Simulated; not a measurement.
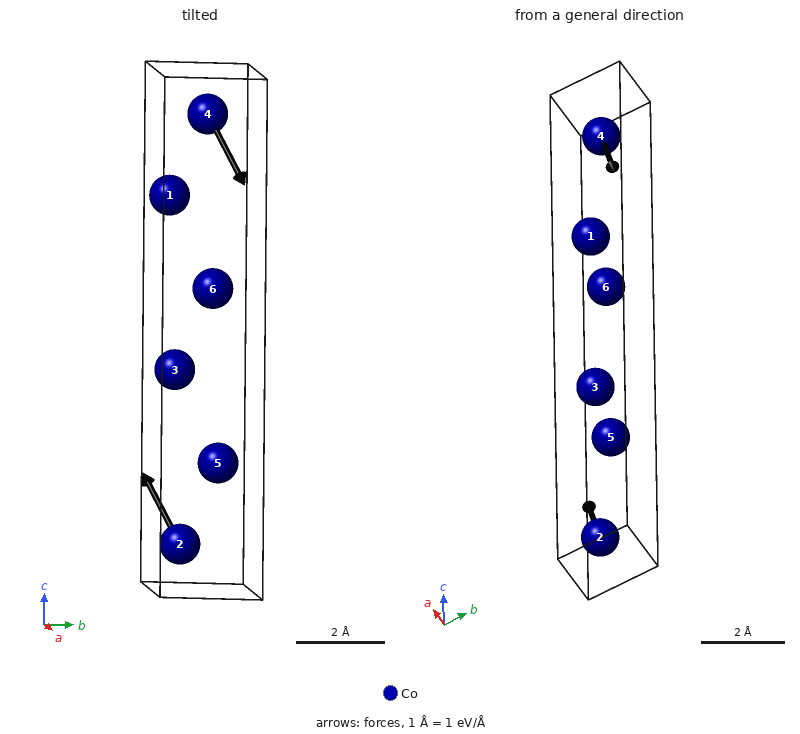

An orthographic spheres-only view of the structure, slightly off an axis and from a general direction. The simulation cell is drawn as a box. The arrows are the computed forces on the atoms.

System: Co. Electronic-structure method: DFT PBE, scalar-relativistic, plane waves, PAW. Parameters: E_cut = 420 eV, k-point mesh 27×27×5, Gaussian smearing of 0.15 eV, collinear spins.

Are the atoms in equilibrium?

No. The atoms still feel forces of up to about 1.5 eV/Å, far above a usual threshold of 0.01 to 0.03 eV/Å.

Which atom has the biggest force on it?

Co2 and Co4, about 1.5 eV/Å.

The initial geometry was a structure listed in the Materials Project. The cell was then strained or its atoms displaced on purpose. An electronic-structure calculation with the program was run on it.

Cost: the PBE single point behind this (6 atoms in its input) took 2.8 min of wall time on 2 threads of AMD EPYC 9R45 (Zen 5), with a peak memory of 4.3 GiB. The host was shared, so the time is rough. The program was a development build.
